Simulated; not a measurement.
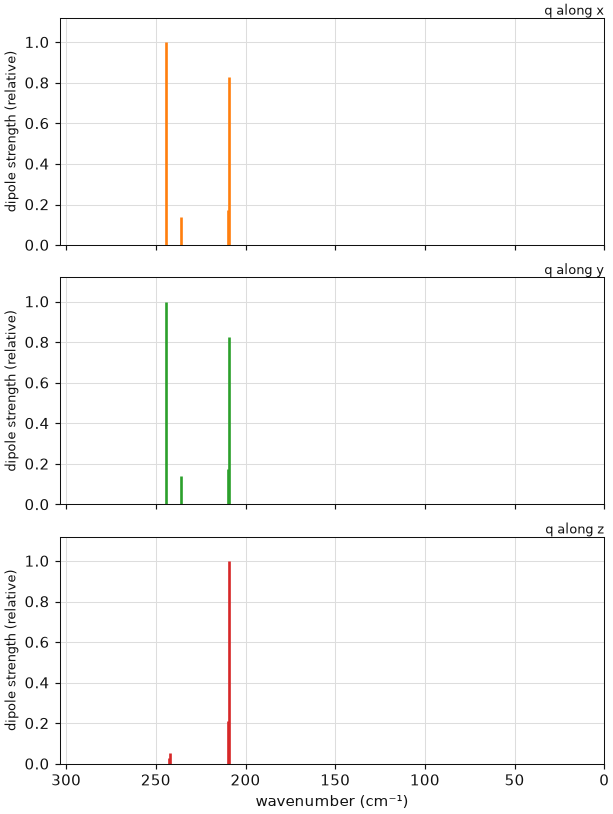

The picture above shows the polar optical modes, transverse and longitudinal, for each direction of approach to the zone centre for GaSe, space group P-6m2 (No. 187). Each panel is scaled to its strongest line.

Structure:
```xyz
8
Lattice="3.7472 0.0000 0.0000 -1.8736 3.2451 0.0000 0.0000 0.0000 16.3378" Properties=species:S:1:pos:R:3 pbc="T T T"
Ga    0.0000    2.1634    6.9528
Ga    0.0000    2.1634    9.3851
Ga    0.0000    0.0000    1.2160
Ga    0.0000    0.0000   15.1218
Se    1.8736    1.0817    2.3878
Se    1.8736    1.0817   13.9500
Se    0.0000    0.0000    5.7812
Se    0.0000    0.0000   10.5566
```

Computed with an electronic-structure code: optical phonons of an insulator on the approach to the zone centre along x, y and z with the field of polar modes, imaginary frequencies are negative; plane waves with PAW datasets. Level: PBEsol, no spin polarisation.

wave cutoff 420 eV; k mesh 12×12×2; occupations fixed; pressure 0 GPa.

> Where do the polar lines stronger than 2 % of the strongest lie for each direction?

Along x the polar lines lie at 209.2, 209.9, 236.0, 244.2 cm⁻¹; along y the polar lines lie at 209.2, 209.9, 236.0, 244.2 cm⁻¹; along z the polar lines lie at 209.2, 209.9, 242.0, 242.4 cm⁻¹.

Limits of the calculation: response not fully shown to be converged on the k mesh.

The PBEsol phonon run behind this took 43 min on 2 threads of Arm Neoverse N1, with a peak memory of 4.4 GiB. Launch command: `dft run input.yaml --threads 2 --pin off --max-ram 7168MiB --backend cpu --events-out ev --progress --plain --runs-dir out`. The host was shared, so the time is rough. The program was a development build.
